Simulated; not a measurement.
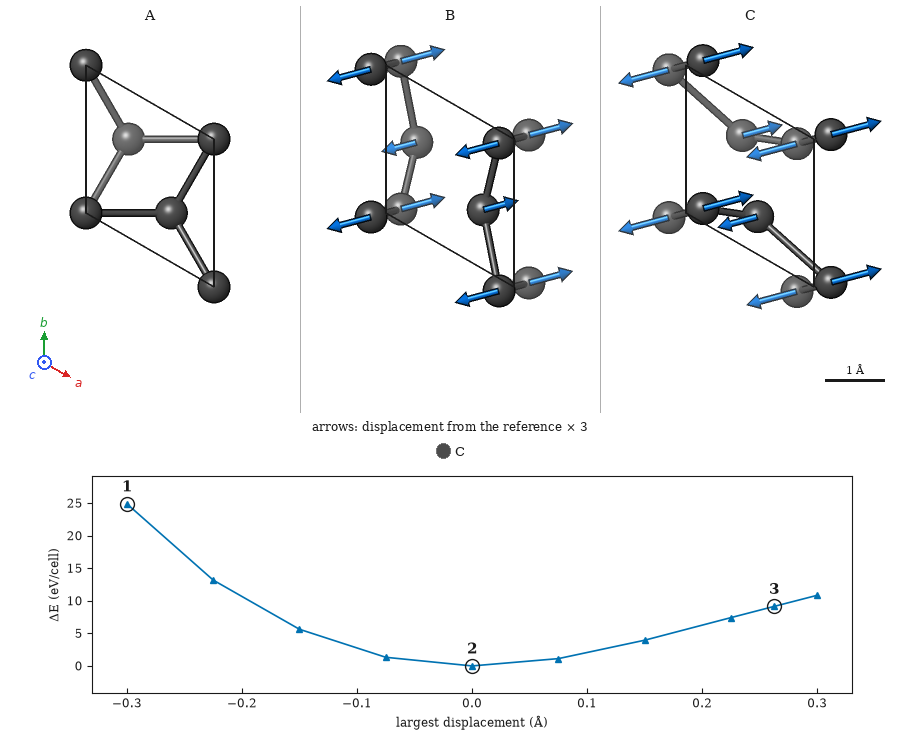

A crystal of C (P6_3/mmc): a normal mode at the zone centre (one arbitrary combination within a set of 2 degenerate modes) is frozen in with the cell fixed, the amplitude being the largest displacement of an atom. The frames are shuffled; the numbered points of the plot belong to them. Style: ball-and-stick. Shown: the cell of the calculation, repeated 1 × 1 × 1 with one cell outlined, along the c axis. Blue arrows: displacements from the reference.

Computed with DFT PBE, scalar-relativistic, plane waves, PAW. (plane-wave cutoff 420 eV; k-point mesh 12 × 12 × 4; occupations gaussian; smearing width 0.05 eV; no spin polarisation). Energies (free energies at the smearing named) are counted from the relaxed crystal.

Match the frames to the points.

Point 1 is frame C (the amplitude −0.30 Å, 24.89 eV/cell); 2 is frame A (the amplitude 0.00 Å, 0.00 eV/cell); 3 is frame B (the amplitude 0.2625 Å, 9.14 eV/cell). The harmonic wavenumber of the mode is 1229 cm⁻¹, a stable vibration. Of the computed points the lowest is at the amplitude 0.00 Å, 0.00 eV/cell. The end points stand at 24.89 eV/cell (−0.30 Å) and 10.85 eV/cell (0.30 Å). The well is lopsided: at ±0.3000 Å the energy is 2.3 times higher on the negative side. At the highest point the shortest interatomic distance is 1.08 Å, against 1.54 Å in the reference. The band gap on the mesh, 4.54 eV in the reference, closes at −0.30 Å, −0.225 Å, −0.15 Å, 0.15 Å, 0.225 Å, 0.2625 Å, 0.30 Å.

Wall time of the runs, where recorded: PBE single point (10 runs, 8 atoms), 5 to 20 s each; PBE phonon run, 73 s. They ran on 2 threads of Intel Xeon at 2.5 GHz (Skylake/Cascade Lake). Launch command: `dft run input.yaml --threads 2 --pin off --max-ram 5120MiB --backend cpu --events-out ev --progress --plain --runs-dir out`. The times give a sense of scale, and aren't a controlled comparison. The hosts were shared with other jobs. The program was a development build.
